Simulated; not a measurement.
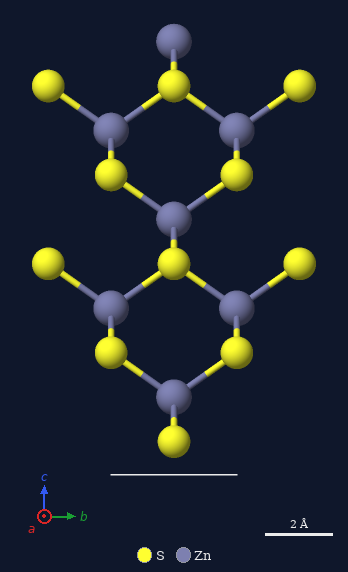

A slab of composition ZnS (cut from the F-43m phase), before the relaxation. The picture is a ball-and-stick view of the 2 × 1 repeat of the cell, outlined in the plane, without the vacuum, seen along the a axis.

Case: (1 0 0) slab, atoms relaxed. The slab is the (1 0 0) face of ZnS.

All numbers below come from DFT PBEsol, scalar-relativistic, plane waves, PAW.

Input file:
```yaml
crystal:
  lattice:
    - [3.7876303076, 0.0, 0.0]
    - [0.0, 3.7876303076, 0.0]
    - [0.0, 0.0, 27.0521658379]
  atoms:
    - { symbol: S, position: [0.0, 0.5, 0.2772421271] }
    - { symbol: Zn, position: [0.5, 0.5, 0.3267438766] }
    - { symbol: S, position: [0.5, 0.0, 0.3762456262] }
    - { symbol: Zn, position: [0.0, 0.0, 0.4257473757] }
    - { symbol: S, position: [0.0, 0.5, 0.4752491252] }
    - { symbol: Zn, position: [0.5, 0.5, 0.5247508748] }
    - { symbol: S, position: [0.5, 0.0, 0.5742526243] }
    - { symbol: Zn, position: [0.0, 0.0, 0.6237543738] }
    - { symbol: S, position: [0.0, 0.5, 0.6732561234] }
    - { symbol: Zn, position: [0.5, 0.5, 0.7227578729] }
basis:
  ecutwfc: 420
kpoints:
  mp_grid: { grid: [7, 7, 1] }
hamiltonian:
  xc: pbesol
scf:
  occupations: { method: gaussian, width: 0.05 }
output:
  forces: true
  eigenvalues: true
  write_density: true
  write_potential: true
  elf: true
  volumetric_format: npy
relax:
  adjacent_minimum: "off"
  f_tol: 0.02
  max_steps: 60
efield:
  axis: 3
  dipole_correction: true
  ramp_width: 0.04
```

Launched with:
```bash
dft run input.yaml --threads 1 --pin off --max-ram 2560MiB --backend cpu --events-out ev --progress --plain --runs-dir out
```

Question: Where does the relaxation end?

Answer: The energy falls by 64.7 meV per cell of the calculation in 4 geometry steps. The largest force component goes from 0.59 to 0.0016 eV/Å. The atom that moves furthest relative to the layer's centre is Zn2 (0.066 Å along the normal (−c)). Largest moves by element: Zn 0.066 Å, S 0.055 Å. The cell stays as it was. Near-neighbour distances that change, for instance: Zn2–S3 2.319 → 2.373 Å, S1–Zn2 2.319 → 2.267 Å, S3–Zn4 2.319 → 2.280 Å, Zn4–S5 2.319 → 2.357 Å. Among the angles between lasting bonds that change: Zn2–S1–Zn2 109.5° → 113.3°, S1–Zn2–S1 109.5° → 113.3°, S3–Zn2–S3 109.5° → 105.9°. Cost: 3.3 min on 1 thread of Intel(R) Xeon(R) Platinum 8259CL CPU @ 2.50GHz (Skylake/Cascade Lake), on a shared host, peak memory 0.71 GiB.

The end point in the same view:

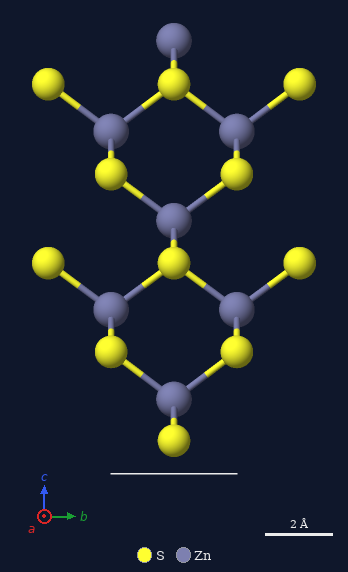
